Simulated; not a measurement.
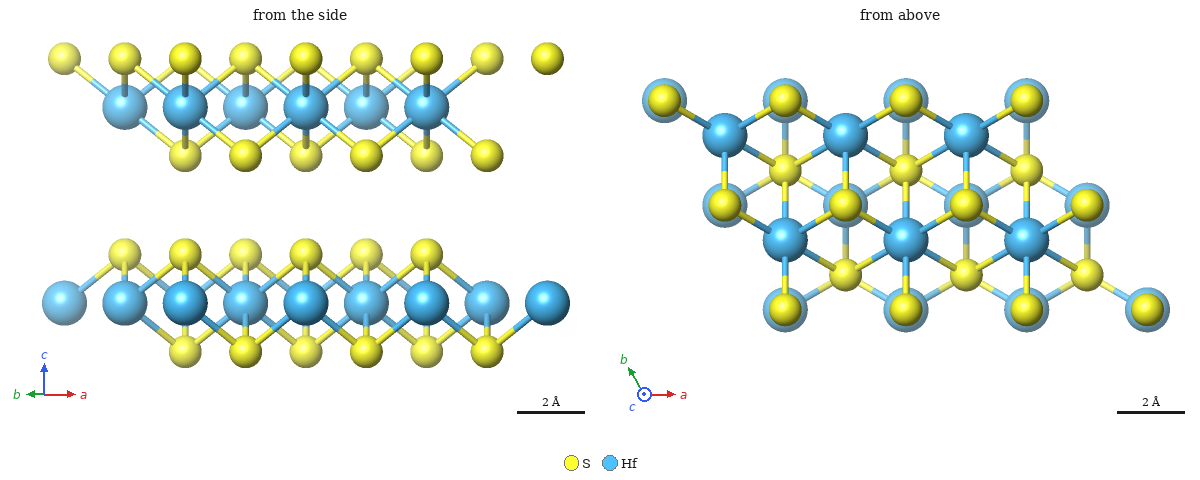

A ball-and-stick picture of a periodic slab, seen from the side and from above. The surface normal points up in side views; the vacuum is left out. 3×2 cells are drawn in the plane, with atoms at the edges repeated.

The cell holds 2 Hf, 4 S.

Which elements lie outermost on each side?

Answer. The top face ends in S, the bottom face in S. The two faces are alike.

How far apart are the outermost atoms along the normal?

Answer. About 9 Å from the lowest to the highest atom.

What is the stacking of atomic planes, top to bottom?

Answer. Six planes: S / Hf / S / S / Hf / S.

Provenance: a structure based on an entry of the Materials Project, from which a slab or single sheet was cut. The atoms were relaxed in a fixed cell with DFT PBE+D3(BJ), scalar-relativistic, plane waves, PAW.

Time and hardware: the PBE+D3(BJ) relaxation behind this (6 atoms in its input) took 2.7 min (wall time) on 2 threads of Arm Neoverse V2, with a peak memory of 0.91 GiB. The host was shared, and the program was a development build.
